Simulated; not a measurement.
## Single-point calculation, with input and output: Co (part 3 of 3)

The same run, continued: Co (I4/mmm, 2 atoms in the cell); DFT, PBE, PAW, plane waves, scalar-relativistic, spin-polarised; cutoff 420 eV, 7×4×10 k-mesh, Gaussian smearing of 0.05 eV, collinear spins. The structure derives from an entry of the Crystallography Open Database. It belongs to a series of runs on one base structure; here: parallel moments, default search for lower states.

Geometry of the input (Å; fractional positions):
```
-1.9918  1.9918  8.8233
3.9836  -3.9836  17.6466
1.9918  1.9918  -8.8233
Co 0.0000  0.0000  0.0000
Co 0.0000  0.5000  -0.0000
```

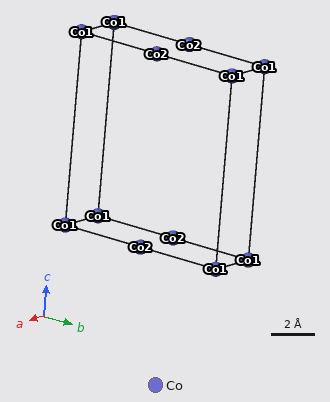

Figure 1. The structure (ball-and-stick view of the reduced cell, seen slightly off an axis; atoms are numbered from 1 in the order of the input).

Log, continued:
```
SCF iter   1: F=—  HF=-10243.334341 eV  |F-HF|=—  |Δ(HF+E_count)|=         —  Δρ=1.77e-6 (↑7.13e-7 ↓1.77e-6)  dr2=8.72e-9  dr2_m=2.59e-9  M=5.219 μB ∫|m|=5.232 μB  ethr=3.69e-11  ⟨swp⟩=1.0  Hψ=74787  notcnv=0
SCF iter   2: F=—  HF=-10243.290106 eV  |F-HF|=—  |Δ(HF+E_count)|=   4.42e-2  Δρ=1.84e-3 (↑1.11e-3 ↓1.84e-3)  dr2=2.33e-3  dr2_m=4.28e-3  M=5.183 μB ∫|m|=5.192 μB  ethr=2.94e-6  ⟨swp⟩=1.0  Hψ=40342  notcnv=0
SCF iter   3: F=—  HF=-10243.320291 eV  |F-HF|=—  |Δ(HF+E_count)|=   3.02e-2  Δρ=6.88e-4 (↑2.76e-4 ↓6.88e-4)  dr2=7.48e-4  dr2_m=3.90e-4  M=5.219 μB ∫|m|=5.230 μB  ethr=3.39e-6  ⟨swp⟩=1.0  Hψ=22519  notcnv=0
SCF iter   4: F=—  HF=-10243.333932 eV  |F-HF|=—  |Δ(HF+E_count)|=   1.36e-2  Δρ=8.41e-5 (↑3.46e-5 ↓8.41e-5)  dr2=1.20e-5  dr2_m=4.44e-6  M=5.217 μB ∫|m|=5.231 μB  ethr=2.94e-6  ⟨swp⟩=1.0  Hψ=18526  notcnv=0
an SCF along what the orbitals of the run's state read of its open shells (or to have them read: on a GPU, or by another smearing), with the run's symmetry operations kept, reached no lower state that the run goes on to. This is no proof of a minimum
at 13 of the mixer's solves, the last at iteration 31, it left a direction of its history that read negative out of its fit and stepped the other way along it
WARN: The output density's exchange-correlation potential varies sharply where the density is thin. Do not read a vacuum level from v_tot or v_xc, or from such a field of the output density. On a cell that repeats whose density bears no net charge and no dipole along the vacuum's axis use v_es (v_loc + v_h of the components); under efield.dipole_correction with no amplitude use v_es + v_field, which holds any external_charges[].barrier, or the levels of the report's work_function block, which leave it out; under a non-zero efield.amplitude the vacuum is tilted and has no level; on a cell that repeats and bears such a dipole with no correction it is tilted too, and efield.dipole_correction with no amplitude gives each side of its ramp a level where efield: is served; in a cell that repeats whose density bears a net charge (total_charge, or a fill off its count) it is curved and has none; of a slab under crystal.periodic whose density bears no net charge use v_es, which has a level on each side, short of where the two are joined; of another it falls or rises all the way out and has none; of a slab beside external_charges read slab_vacuum_level instead, which it has where they leave it neutral. The grid or the basis barely resolves most such structure, and the values can differ between equally converged runs; as a rule a tighter scf.convergence.dr2_threshold does not remove it. Where the density itself ripples (under the LDA too) a higher basis.ecutwfc lessens it. The files hold the spikes' plane waves up to the density's cutoff. Files: v_tot_of_output_density and the like, and their columns of v_z.tsv (output.write_potential); v_xc_of_output_density and the like, and their columns of v_comp_z.tsv (output.write_potential_components). Measured: with its Gaussian average of σ = 0.25 Å subtracted twice, the exchange-correlation potential is over 0.1 eV at 25284 of the grid points where the equally averaged density (valence and model cores) is under 1e-3 e/Å³, and 1.45 eV at the most among them, at an averaged density of 3.7e-5 e/Å³. The input density's (outcome.potential() and, of a run that writes arrays, v_tot and v_xc) is over 0.1 eV, so measured, at 25284 points of its own thin density, 1.45 eV at the most. See output.write_potential in the manual, Limitations
a probe of this close for a lower state beside it (scf.lower_state_search) could not tell (not_told) or, of an SCF that minimised its free energy, read a value over its own. [...]
SCF converged after 45 iterations
Stability not told: the SCF's own minimisation came to no verdict on its close, and a probe of this close did not settle it; the lowest value that the minimisation read is 2.2e-2 (residual 5.7e-4): no lower mode is shown, and none is ruled out
Magnetization: 5.2186 μB (19.6093 up, 14.3907 down)
Absolute magnetization: 5.2311 μB (∫|ρ↑−ρ↓|, with the PAW one-centre terms)
Spin contamination: 0.0167 ħ² per cell (⟨S²⟩ above its minimum at these occupations)
Per-site moments (μB) at R_I (Å): [(2.550616566305913, 1.6432463334374994), (2.550616566305913, 1.6432463334374994)]
Free energy (F): -10243.334341 eV
Harris-Foulkes:  -10243.334341 eV  (|F-HF|=3.89e-9)
Internal energy: -10243.328890 eV  (E = F + TS)
E sigma→0 (E₀):  -10243.331615 eV
Entropy (-TS):   -0.005450 eV (-2.725 meV/atom)
Fermi energy:    -2.469493 eV
--- Per-component energies (eV) ---
  E_band       = -1181.046644
  E_kinetic    = 888.574156
  E_local      = -12527.654789  (includes V_loc(G=0)·N_el)
  E_nonlocal   = 942.334879
  E_hartree    = 5459.443418
  E_xc         = -302.292813
  E_vxc        = -388.644556  (∫ρ·V_xc dr)
  E_paw        = -3052.304917  (= ΣΔE_a)
  E_vpaw       = -1014.555956  (= ΣTr[D̂ρ^β])
  E_aug_tail   = 0.000165  (compensation charges beyond the density's cutoff)
  E_ewald      = -1651.428989
  E_smearing   = -0.005450  (= −TS)
  E_closure    = -0.000000  (closes the sum)
  Σ components = -10243.334341   (vs F -10243.334341, Δ=0.00e0)
--- Forces (eV/Å), atoms counted from 1 ---
  atom   1  Co     0.00000000     0.00000000     0.00000000
  atom   2  Co     0.00000000     0.00000000     0.00000000
  max |Σ_I F_I| component: 5.05e-29 eV/Å
--- Stress (GPa, compression-positive) ---
       -1.795204       0.010241       0.000104
        0.010238      -1.794177      -0.000113
        0.000065      -0.000083      -0.001297
  P = ⅓ Tr σ = -1.1969 GPa (-11.969 kbar)
--- Band table (eV; the first three rows and the last of 284) ---
  k-point 0 ↑: bands = ["-98.3007", "-98.3006", "-61.7690", "-61.7688", "-61.5589", "-61.5587", "-61.5561", "-61.5561", "-5.1472", "-5.1435", "-5.0780", "-5.0375", "-4.5888", "-4.5309", "-4.4552", "-4.0752", "-4.0286", "-4.0071", "-3.9604", "-2.7662", "-0.7745", "-0.1428", "1.3558", "1.5618"]
  k-point 1 ↑: bands = ["-98.3007", "-98.3006", "-61.7690", "-61.7689", "-61.5589", "-61.5588", "-61.5561", "-61.5561", "-5.1490", "-5.1378", "-5.0778", "-5.0438", "-4.5667", "-4.5098", "-4.3151", "-4.0735", "-4.0406", "-4.0098", "-3.9400", "-3.0122", "-0.1756", "0.0469", "1.1416", "1.7422"]
  k-point 2 ↑: bands = ["-98.3007", "-98.3006", "-61.7690", "-61.7689", "-61.5589", "-61.5588", "-61.5561", "-61.5561", "-5.1580", "-5.1361", "-5.0776", "-5.0603", "-4.5044", "-4.4699", "-4.0774", "-4.0708", "-4.0675", "-4.0145", "-3.6788", "-3.3019", "0.5956", "0.8941", "1.1723", "2.2174"]
  k-point 141 ↓: bands = ["-95.6640", "-95.6640", "-59.0845", "-59.0845", "-59.0236", "-59.0235", "-59.0003", "-59.0002", "-2.8760", "-2.8528", "-2.7934", "-2.7531", "-2.6248", "-2.4976", "-2.3474", "-2.2125", "-1.6799", "-1.6516", "-1.5582", "-1.5374", "1.4270", "1.6191", "1.6240", "1.6573"]
```

Summary:

| quantity | value |
| --- | --- |
| outcome | converged |
| space group (tolerance 0.01 Å) | I4/mmm (139) |
| electrons treated | 34 |
| free energy | −10243.3343 eV |
| Fermi energy | −2.469 eV |
| net moment of the cell | 5.22 μB |
| integrated absolute moment | 5.23 μB |
| pressure | −1.20 GPa |
| largest force (length of the vector) | under 0.001 eV/Å |
| hardware | 2 threads of Intel Xeon (Granite Rapids), 64 GiB of memory available, shared host |
| wall time | 11 min (CPU time 21 min) |
| peak memory | 3.4 GiB |

Warnings of the run: no lower state was ruled out; the k-point mesh lowers the symmetry that the run can use; the exchange-correlation potential is rough where the density is thin.
